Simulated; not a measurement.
The structure in question:

```xyz
6
Lattice="4.1420 0.0000 0.0000 0.0000 4.1420 0.0000 0.0000 0.0000 6.0494" Properties=species:S:1:pos:R:3 pbc="T T T"
Li    0.0000    0.0000    3.0247
Li    2.0710    2.0710    3.0247
Mn    0.0000    0.0000    0.0000
Mn    2.0710    2.0710    0.0000
As    0.0000    2.0710    4.6622
As    2.0710    0.0000    1.3872
```

Before looking at a picture, describe the arrangement of atoms.

Answer. The structure is one of LiMnAs. The lattice is primitive tetragonal and the space group P4/nmm (No. 129). Content of the cell: 2 Li, 2 Mn, 2 As (Z = 2). Li is coordinated by four As in a distorted tetrahedral arrangement at 2.64 Å. Mn is linked to four As in a tetrahedral arrangement at 2.49 Å. Each As atom has four Li and four Mn in a cubic arrangement (2.64 Å to Li, 2.49 Å to Mn) around it. Some metal-metal contacts may not be counted. With all bonds counted the structure is a three-dimensional framework. Leaving out the bonds to Li, what remains is MnAs layers parallel to (001).

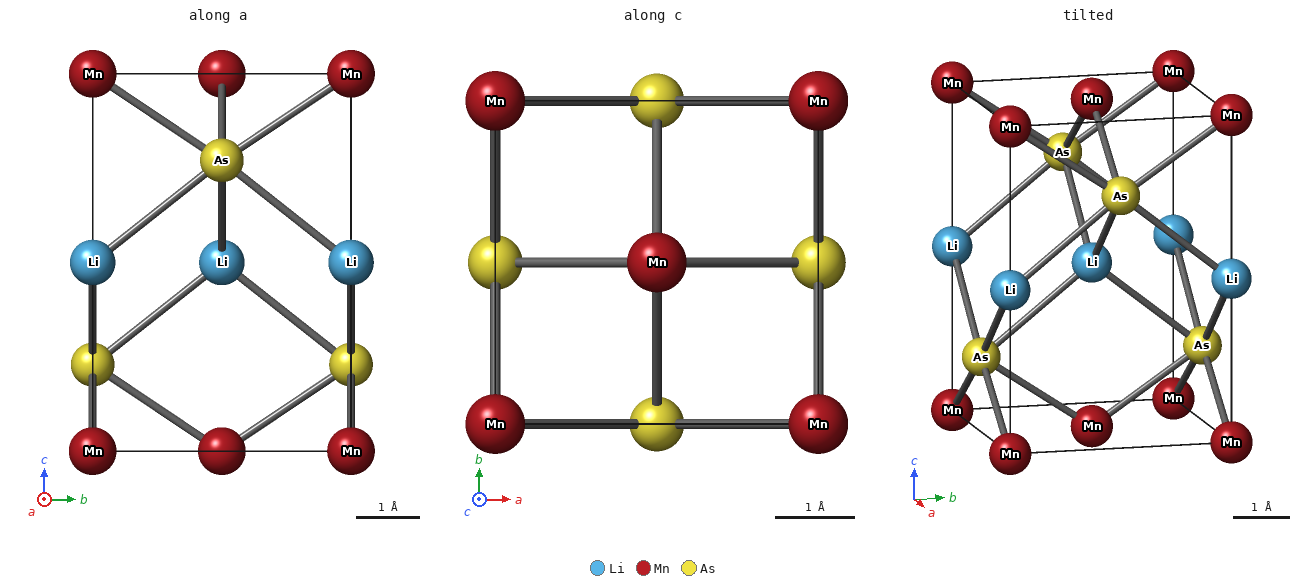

A ball-and-stick rendering, viewed along the a axis, along the c axis and slightly off an axis. The edges of the conventional unit cell are marked.

The initial geometry was a structure as deposited in the Crystallography Open Database. The picture shows the end point of a geometry optimisation with DFT PBE, scalar-relativistic, plane waves, PAW.

Cost: a run of the PBE cell relaxation behind this (6 atoms in its input) took 3.6 min of wall time on one thread of Intel Xeon Platinum 8488C (Sapphire Rapids). Launch command: `dft run input.yaml --threads 1 --pin off --max-ram 2560MiB --backend cpu --events-out ev --progress --plain --runs-dir out`. The host was shared, and the program was a development build.
